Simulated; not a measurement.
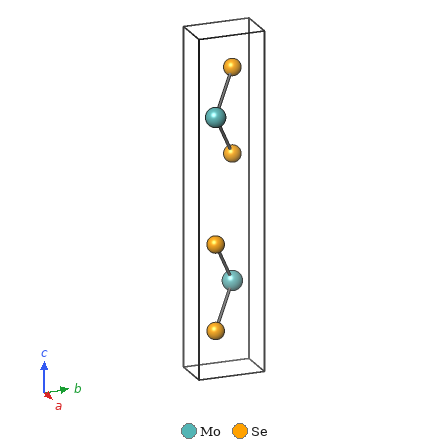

System: a slab cut from MoSe₂ (slab content Mo₃Se₆), space group P6_3/mmc (No. 194). The picture shows the bulk cell.

Starting cell:
```xyz
6
Lattice="3.2693 0.0000 0.0000 -1.6347 2.8313 0.0000 0.0000 0.0000 13.1092" Properties=species:S:1:pos:R:3 pbc="T T T"
Mo    0.0000    1.8875    3.2773
Mo    1.6347    0.9438    9.8319
Se    0.0000    1.8875    8.1676
Se    1.6347    0.9438    1.6130
Se    0.0000    1.8875   11.4962
Se    1.6347    0.9438    4.9416
```

Input of one of the runs behind the figure:
```
crystal:
  lattice:
    - [3.2693322436, 0.0, 0.0]
    - [-1.6346661218, 2.8313247764, 0.0]
    - [0.0, 0.0, 31.4378149134]
  atoms:
    - { symbol: Se, position: [0.6666666667, 0.3333333333, 0.2385661987] }
    - { symbol: Mo, position: [0.3333333333, 0.6666666667, 0.2915058788] }
    - { symbol: Se, position: [0.6666666667, 0.3333333333, 0.3444455589] }
    - { symbol: Se, position: [0.3333333333, 0.6666666667, 0.4470603199] }
    - { symbol: Mo, position: [0.6666666667, 0.3333333333, 0.5] }
    - { symbol: Se, position: [0.3333333333, 0.6666666667, 0.5529396801] }
    - { symbol: Se, position: [0.6666666667, 0.3333333333, 0.6555544411] }
    - { symbol: Mo, position: [0.3333333333, 0.6666666667, 0.7084941212] }
    - { symbol: Se, position: [0.6666666667, 0.3333333333, 0.7614338013] }
basis:
  ecutwfc: 420
kpoints:
  mp_grid: { grid: [9, 9, 1] }
hamiltonian:
  xc: pbesol
scf:
  occupations: { method: gaussian, width: 0.05 }
output:
  forces: true
  eigenvalues: true
  write_density: true
  write_potential: true
  elf: true
  volumetric_format: npy
relax:
  adjacent_minimum: "off"
  f_tol: 0.02
  max_steps: 60
efield:
  axis: 3
  dipole_correction: true
  ramp_width: 0.04
```

Run as:
```bash
dft run input.yaml --threads 2 --pin off --max-ram 5120MiB --backend cpu --events-out ev --progress --plain --runs-dir out
```

Calculation: spacing and rumpling of the atomic planes of a slab cut from the relaxed bulk cell along the Miller plane (conventional indices), bottom to top, after all atoms relax, plane waves with PAW datasets, Γ-centred k mesh. Level: PBEsol, no spin polarisation.

space group in which the indices count 194; Miller index h 0; Miller index k 0; Miller index l 1; top plane Se; bottom plane Se; planes 9; surface cell (1, 1); slab thickness as cut 16.44 Å; vacuum 15 Å; surface area 9.257 Å²; surface a 3.269 Å; surface b 3.269 Å; surface angle 120 °; slab atoms 9; wave cutoff 420 eV; k mesh 9×9×1; occupations Gaussian; smearing width 0.05 eV; boundary dipole corrected.

What does the calculation give for the spacing change of each pair of planes? The cases: 1–2; 2–3; 3–4; 4–5; 5–6; 6–7; 7–8; 8–9.

The least value, −0.002 Å, is that of 1–2 and 8–9, and the largest, 0.003 Å, that of 3–4 and 6–7.

```json
{"pair of planes": "1–2", "spacing change (Å)": "-0.002", "spacing to next (Å)": "1.662", "content of the two planes": "Se and Mo"}
{"pair of planes": "2–3", "spacing change (Å)": "0.000", "spacing to next (Å)": "1.665", "content of the two planes": "Mo and Se"}
{"pair of planes": "3–4", "spacing change (Å)": "0.003", "spacing to next (Å)": "3.229", "content of the two planes": "Se and Se"}
{"pair of planes": "4–5", "spacing change (Å)": "0.000", "spacing to next (Å)": "1.664", "content of the two planes": "Se and Mo"}
{"pair of planes": "5–6", "spacing change (Å)": "0.000", "spacing to next (Å)": "1.664", "content of the two planes": "Mo and Se"}
{"pair of planes": "6–7", "spacing change (Å)": "0.003", "spacing to next (Å)": "3.229", "content of the two planes": "Se and Se"}
{"pair of planes": "7–8", "spacing change (Å)": "0.000", "spacing to next (Å)": "1.665", "content of the two planes": "Se and Mo"}
{"pair of planes": "8–9", "spacing change (Å)": "-0.002", "spacing to next (Å)": "1.662", "content of the two planes": "Mo and Se"}
```

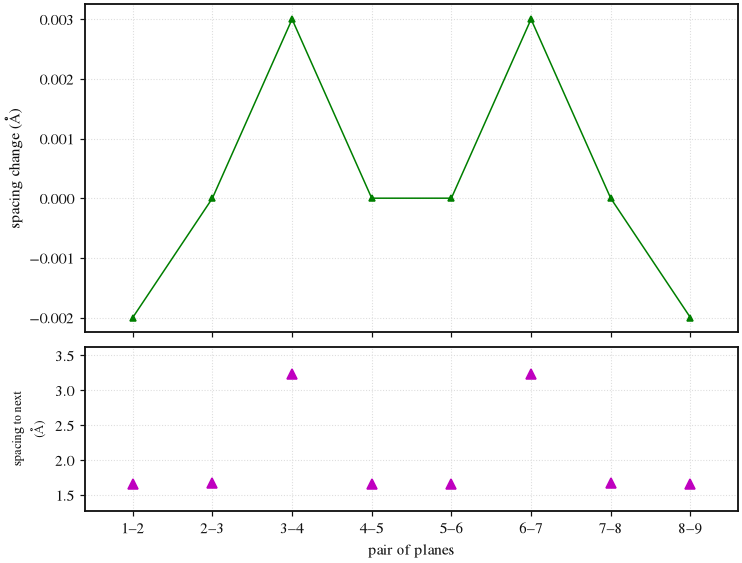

Note: odd k mesh can miss points on the zone edge; weakly bound cut without a dispersion correction; xc potential rough in thin density.

Wall-clock times: PBEsol single point (2 runs, 6 to 9 atoms), 9.3 to 10 s each; PBEsol cell relaxation (6 atoms), 14 s; PBEsol relaxation (9 atoms), 27 s. They ran on 2 threads of Intel Xeon 6975P-C (Granite Rapids). This isn't a like-for-like benchmark. The hosts were shared, so the times are rough. The program was a development build.
